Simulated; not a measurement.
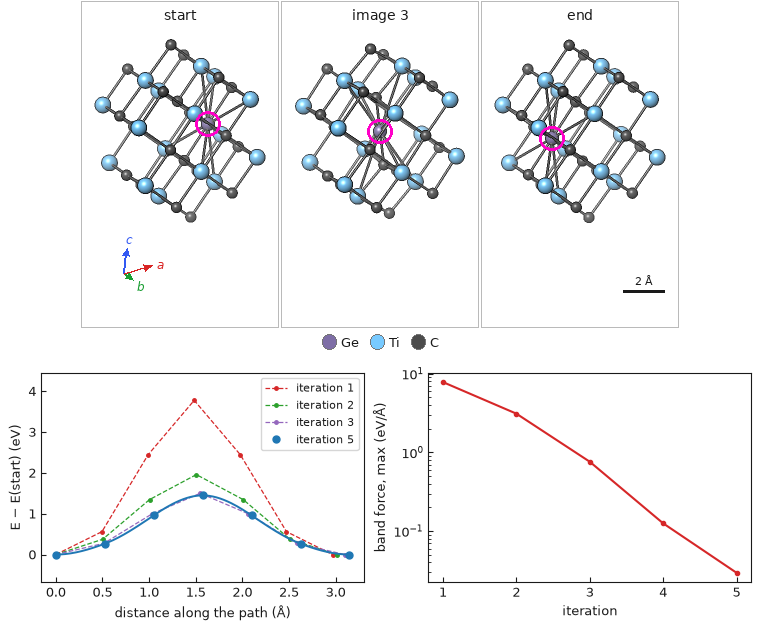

A search for the minimum-energy path of a defect cell of composition Ti6GeC8 (15 atoms in the cell) by the nudged elastic band. Images are numbered from 0 (start) to 6 (end). The plot follows the band through its iterations. A ball-and-stick model of the atoms within 4.5 Å of the middle of the path, seen from a free direction. The moving atom is ringed, with any periodic copies. Bonds to atoms that aren't drawn are left out.

All numbers below come from an electronic-structure code, DFT PBE, scalar-relativistic, plane waves, PAW. Settings: plane-wave cutoff 420 eV; k-point mesh 5 × 5 × 5; Gaussian smearing 0.1 eV; 5 movable images; climbing image.

Judge this run.

Answer. The run is converged, with reservations. The band converged in 5 iterations. The largest component of the band force went from 7.8 to 0.03 eV/Å. The climbing image converged on the top of the path. Its curvatures weren't checked. The first iteration put the highest image at 3.78 eV. The two ends have the same energy, and the highest point, image 3, lies 1.45 eV above the start.

Limits of the set-up: the periodic images lie only 6.1 Å apart, so the values are limited by the cell's size.

Cost: the PBE path search behind this (15 atoms in its input) took 4 min (wall time) on 4 threads of AMD EPYC 9R45 (Zen 5), with a peak memory of 3.3 GiB. The command was `dft run input.yaml --threads 4 --pin off --max-ram 10240MiB --backend cpu --events-out ev --progress --plain --runs-dir out`. The host was shared with other jobs. The program was a development build.
